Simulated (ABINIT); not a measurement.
## Electronic-structure run of Au (part 1 of 3)

System: Au (Im-3m, 1 atom in the cell).
Method: Kohn-Sham DFT of a periodic cell, PBEsol, JTH PAW PBE v2.0, no spin polarisation (ABINIT 10.8.3).

The structure derives from a Materials Project entry.

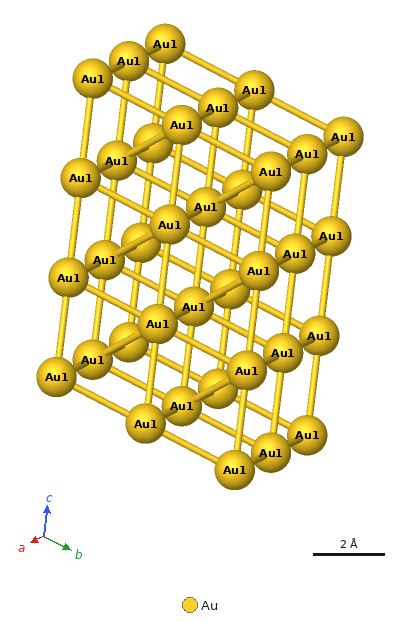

The structure (ball-and-stick view of the cell of the calculation, repeated 2 × 2 × 3, seen slightly off an axis; atoms are numbered from 1 in the order of the input). An atom can appear more than once, as a periodic image.

### Input file
```
# Datasets: ground state, then fixed potential
ndtset 2

# Pseudopotentials
pp_dirpath "./"
pseudos "Au.GGA_PBE-JTH.xml"

# Structure
acell 3*1.0
rprim
    -3.1317845248     3.1317845248     3.1317845248
     3.1317845248    -3.1317845248     3.1317845248
     3.1317845248     3.1317845248    -3.1317845248
ntypat 1
znucl 79
natom 1
typat 1
xred
     0.0000000000     0.0000000000     0.0000000000

# Plane-wave basis
ecut 24.0
pawecutdg 46.0
pawxcdev 0

# Exchange and correlation
ixc -116133

# Bands and occupations
occopt 3
tsmear 0.05 eV

# SCF cycle
nstep 100

# Output
iomode 3
prtwf 0
prteig 0
prtebands 0
enunit 1
prtden1 1
prtvha1 1
prtvclmb1 1
prtpot1 1

# Dataset 1
kptopt1 1
ngkpt1 11 11 11
nshiftk1 1
shiftk1 0.0 0.0 0.0
nband1 10
tolvrs1 1.0e-9

# Dataset 2: bands along G-H-N-G-P-H
iscf2 -2
getden2 1
nband2 16
nbdbuf2 4
tolwfr2 1.0e-11
kptopt2 -5
ndivsm2 8
prteig2 1
kptbounds2
     0.0000000000     0.0000000000     0.0000000000
     0.5000000000    -0.5000000000     0.5000000000
     0.0000000000     0.0000000000     0.5000000000
     0.0000000000     0.0000000000     0.0000000000
     0.2500000000     0.2500000000     0.2500000000
     0.5000000000    -0.5000000000     0.5000000000
```

Run on 1 thread of Arm Neoverse V1, 24 GiB of memory available, shared host.

Launch command:
```bash
abinit run.abi > log 2>&1
```

### Output
```
.Version 10.8.3 of ABINIT
 DATASET    1 : space group Im -3 m (#229); Bravais cI (body-center cubic)
================================================================================
 Values of the parameters that define the memory need for DATASET  1.
     intxc =       0    ionmov =       0      iscf =      17    lmnmax =      18
     lnmax =       6     mgfft =      24  mpssoang =       3    mqgrid =    3001
     natom =       1  nloc_mem =       2    nspden =       1   nspinor =       1
    nsppol =       1      nsym =      48    n1xccc =       1    ntypat =       1
    occopt =       3   xclevel =       2
       mpw =         703          nfft =       13824          nkpt =          56
 PAW method is used; the additional fine FFT grid is defined by:
   mgfftf=        36    nfftf =     46656
================================================================================
================================================================================

 DATASET    2 : space group Im -3 m (#229); Bravais cI (body-center cubic)
================================================================================
 Values of the parameters that define the memory need for DATASET  2.
     intxc =       0    ionmov =       0      iscf =      -2    lmnmax =      18
     lnmax =       6     mgfft =      24  mpssoang =       3    mqgrid =    3001
     natom =       1  nloc_mem =       2    nspden =       1   nspinor =       1
    nsppol =       1      nsym =      48    n1xccc =       1    ntypat =       1
    occopt =       3   xclevel =       2
       mpw =         712          nfft =       13824          nkpt =          48
 PAW method is used; the additional fine FFT grid is defined by:
   mgfftf=        36    nfftf =     46656
================================================================================
================================================================================

--------------------------------------------------------------------------------
------------- Echo of variables that govern the present computation ------------
--------------------------------------------------------------------------------
 -outvars: echo values of preprocessed input variables --------
            acell      1.0000000000E+00  1.0000000000E+00  1.0000000000E+00 Bohr
              amu      1.96966540E+02
             ecut      2.40000000E+01 Hartree
           enunit           1
           getden1          0
           getden2          1
             iscf1         17
             iscf2         -2
                       outvar_i_n : Printing only first  50 k-points.
              ixc     -116133
           jdtset        1    2
                       outvar_i_n : Printing only first  50 k-points.
           kptopt1          1
           kptopt2         -5
         kptrlatt       11    0    0      0   11    0      0    0   11
          kptrlen1     5.96685091E+01
          kptrlen2     3.00000000E+01
            natom           1
            nband1         10
            nband2         16
           nbdbuf1          0
           nbdbuf2          4
           ndtset           2
           ndivsm1          0
           ndivsm2          8
            ngfft          24      24      24
          ngfftdg          36      36      36
             nkpt1         56
             nkpt2         48
            nstep         100
             nsym          48
           ntypat           1
                       prtocc : prtvol=0, do not print more k-points.
           occopt           3
        pawecutdg      4.60000000E+01 Hartree
         pawxcdev           0
        prtebands           0
           prteig1          0
           prteig2          1
           prtpot1          1
           prtpot2          0
         prtvclmb1          1
         prtvclmb2          0
           prtvha1          1
           prtvha2          0
            prtwf           0
            rprim     -3.1317845248E+00  3.1317845248E+00  3.1317845248E+00
                       3.1317845248E+00 -3.1317845248E+00  3.1317845248E+00
                       3.1317845248E+00  3.1317845248E+00 -3.1317845248E+00
           shiftk1     0.00000000E+00  0.00000000E+00  0.00000000E+00
           shiftk2     5.00000000E-01  5.00000000E-01  5.00000000E-01
          spgroup         229
           tolvrs1     1.00000000E-09
           tolvrs2     0.00000000E+00
           tolwfr1     0.00000000E+00
           tolwfr2     1.00000000E-11
           tsmear      1.83746611E-03 Hartree
            typat      1
           useylm           1
                       outvars : Printing only first  50 k-points.
            znucl       79.00000

================================================================================

 chkinp: Checking input parameters for consistency, jdtset=   1.

 chkinp: Checking input parameters for consistency, jdtset=   2.

================================================================================
== DATASET  1 ==================================================================

--- !DatasetInfo
iteration_state: {dtset: 1, }
dimensions: {natom: 1, nkpt: 56, mband: 10, nsppol: 1, nspinor: 1, nspden: 1, mpw: 703, }
cutoff_energies: {ecut:  24.0, pawecutdg:  46.0, }
electrons: {nelect:   1.10000000E+01, charge:   0.00000000E+00, occopt:   3.00000000E+00, tsmear:   1.83746611E-03, }
meta: {optdriver: 0, ionmov: 0, optcell: 0, iscf: 17, paral_kgb: 0, }
...

 Real(R)+Recip(G) space primitive vectors, cartesian coordinates (Bohr,Bohr^-1):
 R(1)= -3.1317845  3.1317845  3.1317845  G(1)=  0.0000000  0.1596534  0.1596534
 R(2)=  3.1317845 -3.1317845  3.1317845  G(2)=  0.1596534  0.0000000  0.1596534
 R(3)=  3.1317845  3.1317845 -3.1317845  G(3)=  0.1596534  0.1596534  0.0000000
 Unit cell volume ucvol=  1.2286710E+02 bohr^3
 Angles (23,13,12)=  1.09471221E+02  1.09471221E+02  1.09471221E+02 degrees

 Coarse grid specifications (used for wave-functions):

 getcut: wavevector=  0.0000  0.0000  0.0000  ngfft=  24  24  24
         ecut(hartree)=     24.000   => boxcut(ratio)=   2.00626

 Fine grid specifications (used for densities):

 getcut: wavevector=  0.0000  0.0000  0.0000  ngfft=  36  36  36
         ecut(hartree)=     46.000   => boxcut(ratio)=   2.17373

--- Pseudopotential description ------------------------------------------------
- pspini: atom type   1  psp file is ./Au.GGA_PBE-JTH.xml
 Pseudopotential format is: paw10
 basis_size (lnmax)=  6 (lmn_size= 18), orbitals=   0   0   1   1   2   2
 Spheres core radius: rc_sph= 2.50869560
 Shapefunction is SIN type: shapef(r)=[sin(pi*r/rshp)/(pi*r/rshp)]**2
 Radius for shape functions =  2.26305713
 Compensation charge density is not taken into account in XC energy/potential

   3.87212569E+02                                ecore*ucvol(ha*bohr**3)
--------------------------------------------------------------------------------

================================================================================

--- !BeginCycle
iteration_state: {dtset: 1, }
solver: {iscf: 17, nstep: 100, nline: 4, wfoptalg: 10, }
tolerances: {tolvrs: 1.00E-09, }
...

     iter   Etot(hartree)      deltaE(h)  residm     nres2
 ETOT  1  -34.042219716660    -3.404E+01 8.634E-01 1.760E+01
 ETOT  2  -34.261125720178    -2.189E-01 1.722E-01 1.955E+01
 ETOT  3  -34.201521496292     5.960E-02 3.348E-02 4.398E+00
 ETOT  4  -34.194881876160     6.640E-03 1.347E-02 3.063E-01
 ETOT  5  -34.196895519292    -2.014E-03 1.509E-02 1.107E-01
 ETOT  6  -34.197394079341    -4.986E-04 4.954E-03 9.961E-03
 ETOT  7  -34.197598285563    -2.042E-04 5.906E-03 2.227E-01
 ETOT  8  -34.197398815310     1.995E-04 1.256E-03 2.056E-02
 ETOT  9  -34.197380860325     1.795E-05 4.855E-03 6.476E-03
 ETOT 10  -34.197376562805     4.298E-06 1.424E-03 1.099E-03
 ETOT 11  -34.197376453220     1.096E-07 2.948E-03 2.057E-04
 ETOT 12  -34.197376429337     2.388E-08 1.293E-03 1.784E-05
 ETOT 13  -34.197376483229    -5.389E-08 1.419E-03 1.546E-07
 ETOT 14  -34.197376485557    -2.328E-09 1.001E-03 1.476E-07
 ETOT 15  -34.197376485366     1.914E-10 9.114E-04 6.867E-08
 ETOT 16  -34.197376485433    -6.699E-11 6.535E-04 3.144E-08
 ETOT 17  -34.197376485413     2.014E-11 5.729E-04 4.191E-09
 ETOT 18  -34.197376485703    -2.902E-10 4.068E-04 1.708E-07
 ETOT 19  -34.197376485426     2.774E-10 3.530E-04 1.774E-08
 ETOT 20  -34.197376485422     3.666E-12 2.514E-04 5.898E-09
 ETOT 21  -34.197376485422     7.105E-15 2.209E-04 4.838E-09
 ETOT 22  -34.197376485413     8.612E-12 1.564E-04 1.486E-10

 At SCF step   22       nres2   =  1.49E-10 < tolvrs=  1.00E-09 =>converged.

 Cartesian components of stress tensor (hartree/bohr^3)
  sigma(1 1)=  2.87167972E-04  sigma(3 2)=  0.00000000E+00
  sigma(2 2)=  2.87167972E-04  sigma(3 1)=  0.00000000E+00
  sigma(3 3)=  2.87167972E-04  sigma(2 1)=  0.00000000E+00

--- !ResultsGS
iteration_state: {dtset: 1, }
comment   : Summary of ground state results
lattice_vectors:
- [ -3.1317845,   3.1317845,   3.1317845, ]
- [  3.1317845,  -3.1317845,   3.1317845, ]
- [  3.1317845,   3.1317845,  -3.1317845, ]
lattice_lengths: [   5.42441,    5.42441,    5.42441, ]
lattice_angles: [109.471, 109.471, 109.471, ] # degrees, (23, 13, 12)
lattice_volume:   1.2286710E+02
convergence: {deltae:  8.612E-12, res2:  1.486E-10, residm:  1.564E-04, diffor: null, }
etotal    :  -3.41973765E+01
entropy   :   0.00000000E+00
fermie    :   2.38081066E-01
cartesian_stress_tensor: # hartree/bohr^3
- [  2.87167972E-04,   0.00000000E+00,   0.00000000E+00, ]
- [  0.00000000E+00,   2.87167972E-04,   0.00000000E+00, ]
- [  0.00000000E+00,   0.00000000E+00,   2.87167972E-04, ]
pressure_GPa:  -8.4488E+00
xred      :
- [  0.0000E+00,   0.0000E+00,   0.0000E+00, Au]
cartesian_forces: # hartree/bohr
- [ -0.00000000E+00,  -0.00000000E+00,  -0.00000000E+00, ]
force_length_stats: {min:   0.00000000E+00, max:   0.00000000E+00, mean:   0.00000000E+00, }
...

 Integrated electronic density in atomic spheres:
 ------------------------------------------------
 Atom  Sphere_radius  Integrated_density
    1        2.50870          9.41728890

================================================================================

 ----iterations are completed or convergence reached----

 Mean square residual over all n,k,spin=   10.096E-07; max=  15.641E-05
 reduced coordinates (array xred) for    1 atoms
       0.000000000000      0.000000000000      0.000000000000
 rms dE/dt=  0.0000E+00; max dE/dt=  0.0000E+00; dE/dt below (all hartree)
    1       0.000000000000      0.000000000000      0.000000000000

 cartesian coordinates (angstrom) at end:
    1      0.00000000000000     0.00000000000000     0.00000000000000

 cartesian forces (hartree/bohr) at end:
    1     -0.00000000000000    -0.00000000000000    -0.00000000000000
 frms,max,avg= 0.0000000E+00 0.0000000E+00   0.000E+00  0.000E+00  0.000E+00 h/b

 cartesian forces (eV/Angstrom) at end:
    1     -0.00000000000000    -0.00000000000000    -0.00000000000000
 frms,max,avg= 0.0000000E+00 0.0000000E+00   0.000E+00  0.000E+00  0.000E+00 e/A
 length scales=  1.000000000000  1.000000000000  1.000000000000 bohr
              =  0.529177210544  0.529177210544  0.529177210544 angstroms
 Fermi (or HOMO) energy (eV) =   6.47852   Average Vxc (eV)= -11.59000
 Eigenvalues (   eV  ) for nkpt=  56  k points:
 kpt#   1, nband= 10, wtk=  0.00075, kpt=  0.0000  0.0000  0.0000 (reduced coord)
  -2.62714    2.11970    2.11970    2.11970    3.87120    3.87120   23.73303   23.73303
  23.73303   29.78709
 prteigrs : prtvol=0 or 1, do not print more k-points.

--- !EnergyTerms
iteration_state     : {dtset: 1, }
comment             : Components of total free energy in Hartree
kinetic             :  9.14888024139622E+00
hartree             :  3.91350330618021E+00
xc                  : -2.95017287150202E+00
Ewald energy        : -3.51514642772864E+01
psp_core            :  3.15147476455682E+00
local_psp           : -1.46093461844149E+01
PAW spherical_terms :  2.29995735164189E+00
internal            : -3.41971676694282E+01
'-kT*entropy'       : -2.18387804347197E-04
total_energy        : -3.41973860572325E+01
total_energy_eV     : -9.30558280606280E+02
...

--- !EnergyTermsDC
iteration_state     : {dtset: 1, }
comment             : '"Double-counting" decomposition of free energy'
band_energy         :  1.07978096300344E+00
Ewald energy        : -3.51514642772864E+01
psp_core            :  3.15147476455682E+00
xc_dc               : -3.35066594451108E+00
PAW spherical_terms :  7.37163966282441E-02
internal            : -3.41971580976090E+01
'-kT*entropy'       : -2.18387804347197E-04
total_energy_dc     : -3.41973764854133E+01
total_energy_dc_eV  : -9.30558020143810E+02
...

--- !EnergyTermsWithPAWCore
iteration_state     : {dtset: 1, }
comment             : 'Components of total free energy, including PAW core contributions'
Total energy        : -1.90068117531319E+04
Total energy DC     : -1.90068117435601E+04
Total energy (eV)   : -5.17201695919124E+05
Total energy DC (eV): -5.17201695658662E+05
...

 Cartesian components of stress tensor (hartree/bohr^3)
  sigma(1 1)=  2.87167972E-04  sigma(3 2)=  0.00000000E+00
  sigma(2 2)=  2.87167972E-04  sigma(3 1)=  0.00000000E+00
  sigma(3 3)=  2.87167972E-04  sigma(2 1)=  0.00000000E+00

-Cartesian components of stress tensor (GPa)         [Pressure= -8.4488E+00 GPa]
- sigma(1 1)=  8.44877342E+00  sigma(3 2)=  0.00000000E+00
- sigma(2 2)=  8.44877342E+00  sigma(3 1)=  0.00000000E+00
- sigma(3 3)=  8.44877342E+00  sigma(2 1)=  0.00000000E+00

================================================================================
== DATASET  2 ==================================================================

--- !DatasetInfo
iteration_state: {dtset: 2, }
dimensions: {natom: 1, nkpt: 48, mband: 16, nsppol: 1, nspinor: 1, nspden: 1, mpw: 712, }
cutoff_energies: {ecut:  24.0, pawecutdg:  46.0, }
electrons: {nelect:   1.10000000E+01, charge:   0.00000000E+00, occopt:   3.00000000E+00, tsmear:   1.83746611E-03, }
meta: {optdriver: 0, ionmov: 0, optcell: 0, iscf: -2, paral_kgb: 0, }
...

 mkfilename : getden/=0, take file _DEN from output of DATASET   1.

 Real(R)+Recip(G) space primitive vectors, cartesian coordinates (Bohr,Bohr^-1):
 R(1)= -3.1317845  3.1317845  3.1317845  G(1)=  0.0000000  0.1596534  0.1596534
 R(2)=  3.1317845 -3.1317845  3.1317845  G(2)=  0.1596534  0.0000000  0.1596534
 R(3)=  3.1317845  3.1317845 -3.1317845  G(3)=  0.1596534  0.1596534  0.0000000
 Unit cell volume ucvol=  1.2286710E+02 bohr^3
 Angles (23,13,12)=  1.09471221E+02  1.09471221E+02  1.09471221E+02 degrees

 Coarse grid specifications (used for wave-functions):

 getcut: wavevector=  0.0000  0.0000  0.0000  ngfft=  24  24  24
         ecut(hartree)=     24.000   => boxcut(ratio)=   2.00626

 Fine grid specifications (used for densities):

 getcut: wavevector=  0.0000  0.0000  0.0000  ngfft=  36  36  36
         ecut(hartree)=     46.000   => boxcut(ratio)=   2.17373
--------------------------------------------------------------------------------
```

The PBEsol band structure behind this needed 36 s of wall time on one thread of Arm Neoverse V1. The machine was shared with other jobs, which can slow a run.
